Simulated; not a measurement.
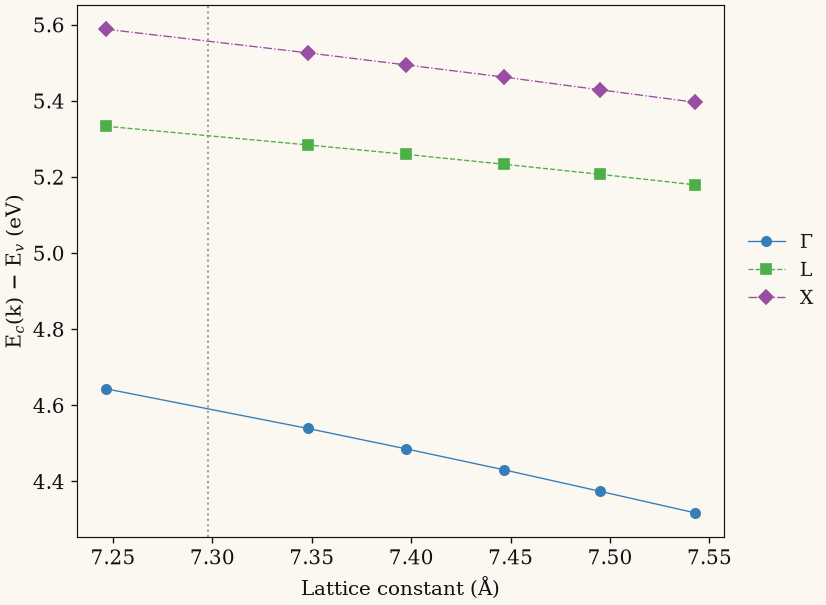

Lowest conduction level at each named k point, counted from the valence-band top at L. One run is left out (dotted line).

System: BaSO4, space group F-43m (No. 216), 6 atoms in the primitive cell. The cell is scaled at fixed shape and fractional positions. PBE, built-in PAW, no spin polarisation, no spin-orbit coupling, 6×6×6 k mesh, 420 eV cutoff, Fermi-Dirac smearing of 0.05 eV.

```
       cell  Γ (eV)  L (eV)  X (eV)
a = 7.247 Å    4.64    5.33    5.59
a = 7.348 Å    4.54    5.28    5.53
a = 7.398 Å    4.49    5.26    5.49
a = 7.447 Å    4.43    5.23    5.46
a = 7.495 Å    4.37    5.21    5.43
a = 7.543 Å    4.32    5.18    5.40
```

### What does the missing run, at a = 7.298 Å, give?

Fits through the other points against the logarithm of the volume give 4.59 eV at Γ, 5.31 eV at L and 5.56 eV at X (straight lines). The run itself gives 4.59, 5.31 and 5.56 eV, within 0.01 eV of the estimates.

### Which of these conduction levels is lowest, and does that change?

The lowest is the one at Γ, over the whole range, so among these points the gap stays indirect.

LDA, GGA and most meta-GGA functionals understate gaps. The cell comes from a database of computed structures, and whether it is the stable form of this composition wasn't checked.

Run times: 7 timed runs behind this (PBE single point; inputs of 6 atoms) took 1.9 to 2.5 s of wall time each (median 1.9 s), on 2 threads of AMD EPYC 7R43 (Zen 3). Launch command: `dft run input.yaml --threads 2 --pin off --max-ram 5120MiB --backend cpu --events-out ev --progress --plain --runs-dir out`. The hosts were shared, so the times are rough. The program was a development build.
